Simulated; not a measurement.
Ta2N

Input

```
crystal:
  lattice:
    - [3.078615386, 0.0, 0.0]
    - [-1.539307693, 2.6394975415, 0.0]
    - [0.0, 0.0, 4.8232571822]
  atoms:
    - { symbol: Ta, position: [0.6666666667, 0.3333333333, 0.7462554482] }
    - { symbol: Ta, position: [0.3333333333, 0.6666666667, 0.2537445518] }
    - { symbol: "N", position: [0.0, 0.0, 0.0] }
basis:
  ecutwfc: 420
kpoints:
  mp_grid: { grid: [18, 18, 10] }
hamiltonian:
  xc: pbesol
scf:
  occupations: { method: gaussian, width: 0.15 }
output:
  forces: true
  stress: true
  eigenvalues: true
  write_density: true
  write_potential: true
  elf: true
  volumetric_format: npy
```

Launched as:

```sh
dft run input.yaml --threads 1 --pin off --max-ram 2560MiB --backend cpu --events-out ev --progress --plain --runs-dir out
```

Below, planes, directions and counts refer to the conventional cell (a = 5.28 Å, b = 3.08 Å, c = 4.82 Å, α = 90.00°, β = 90.00°, γ = 90.00°).

Space group C2/m; a structure from a database of computed crystals, not necessarily the ambient phase; changed on purpose from its base cell (strain -0.0100 x Voigt [0, 1, 0, 0, 0, 0], atoms carried along); computed pressure about 3 GPa in this cell; computed without spin polarisation.

Level of theory: DFT PBEsol, scalar-relativistic, plane waves, PAW.

In a PAW calculation such maps are meaningful between the atoms, not at the nuclei.

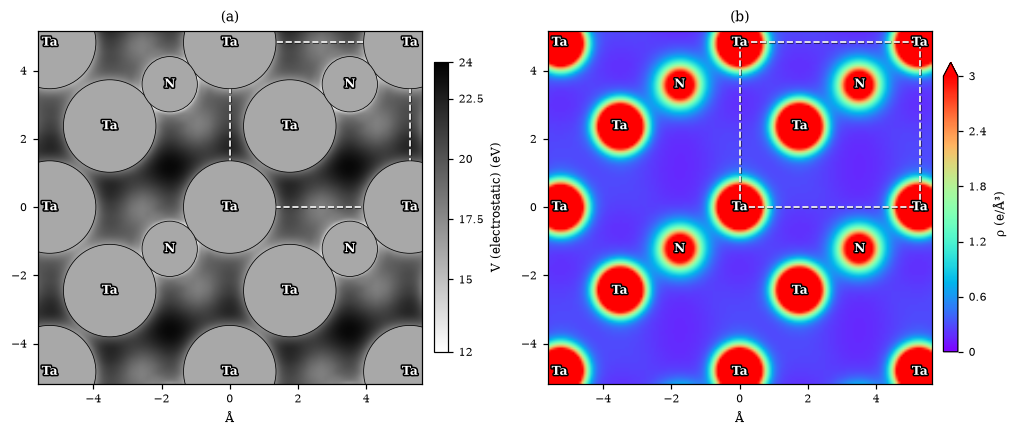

Figure 1. (a) electrostatic potential (local pseudopotential plus Hartree) felt by an electron; (b) valence electron density on the (010) plane of the conventional cell. Grey discs cover the atomic cores in the potential map.

Q: Describe what can be read from this map.

A: The plane passes through Ta and N nuclei. Ta–N (2.14 Å): ρ is about 0.64 e/Å³ halfway. Ta–Ta (2.96 Å): the density is about 0.29 e/Å³ at the midpoint. Ta–Ta (3.01 Å): the density is about 0.26 e/Å³ at the midpoint. Between the atoms the lowest density in this plane is 0.16 e/Å³. Outside the cores the potential energy rises away from the atoms and is highest about 2.1 Å from the nearest atoms; its zero is arbitrary.

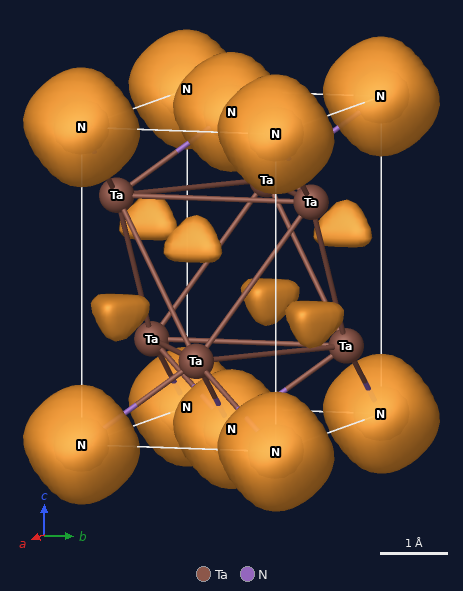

Figure 2. Isosurface of the ELF at 0.65 (orange), seen slightly off an axis. Only the valence region is drawn (cores and ρ < 0.01 e/Å³ removed). Sticks mark near contacts.

Q: What do the ELF domains correspond to?

A: At this value the surface marks out two regions wrapped around N (the valence shell of each) and four pockets between the atoms, centred on no nucleus (multi-centre or interstitial), counted in one cell of 6 atoms. Regions shared between cells count once.


Ta–N (2.14 Å): the ELF peaks at about 0.80 in the valence shell of N, 0.6 Å from its nucleus, and drops to about 0.20 between the two atoms: no localised pair shows between them. Ta–Ta (2.96 Å): the ELF is about 0.35 at the midpoint.

Q: Does the calculation give a band gap?

A: It has no gap at the Fermi level in this calculation; for some compounds with open d or f shells that is a failure of the functional, or of the magnetic order tried, and not a property.

The PBEsol single point behind this (3 atoms in its input) took 52 s of wall time on one thread of Intel Xeon Platinum 8259CL (Skylake/Cascade Lake), with a peak memory of 0.8 GiB. The host was shared, and the program was a development build.
